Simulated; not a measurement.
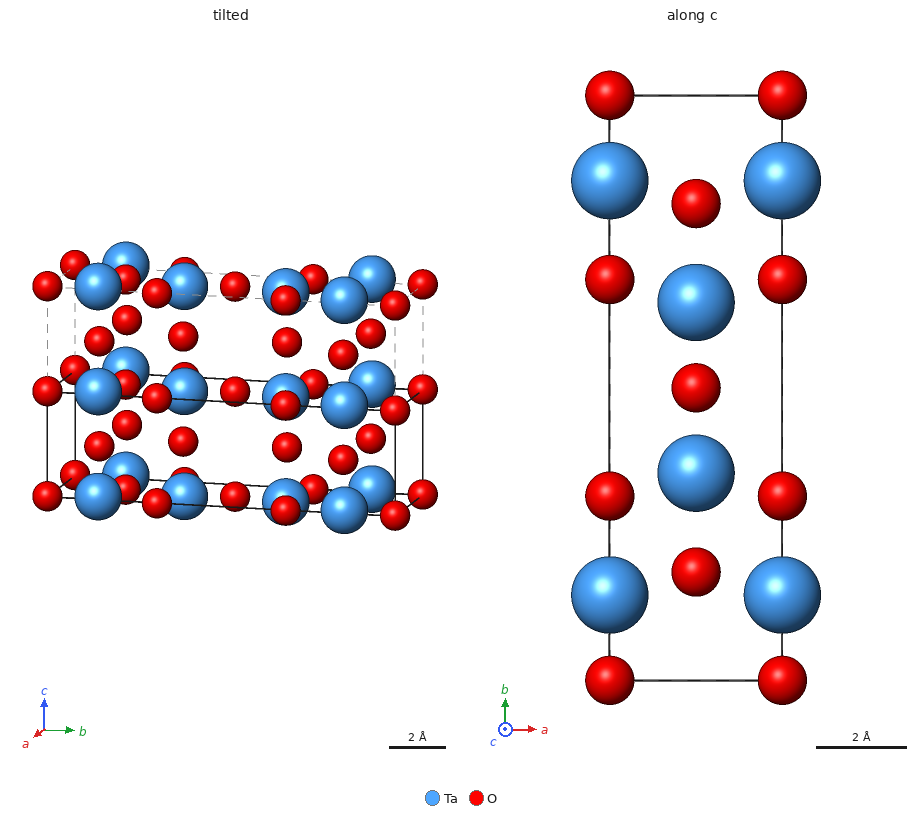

We look at a spheres-only model of the crystal slightly off an axis and along the c axis. One conventional unit cell is drawn solid; the view covers 1×1×2 cells.

Ta₂O₅, space group Pmmn (No. 59), a = 3.84 Å, b = 13.00 Å, c = 3.88 Å, α = 90.00°, β = 90.00°, γ = 90.00°.

The calculation used an electronic-structure code, DFT r2SCAN, scalar-relativistic, plane waves, PAW, with a basis cut at 500 eV, Brillouin-zone sampling on a 6×2×6 mesh, Gaussian smearing of 0.02 eV, no spin polarisation.

Predict the gap.

Answer. A semiconductor at this level, with a gap of 2.87 eV on the k-mesh (the true edges may lie between mesh points, so the gap can be somewhat smaller).

It goes back to a structure listed in the Materials Project. The picture shows the end point of a geometry optimisation with the program, DFT r2SCAN, scalar-relativistic, plane waves, PAW.

Cost: the r2SCAN cell relaxation behind this (14 atoms in its input) took 8.2 min of wall time on one thread of Arm Neoverse V1, with a peak memory of 1 GiB. The host was shared with other jobs. The program was a development build.
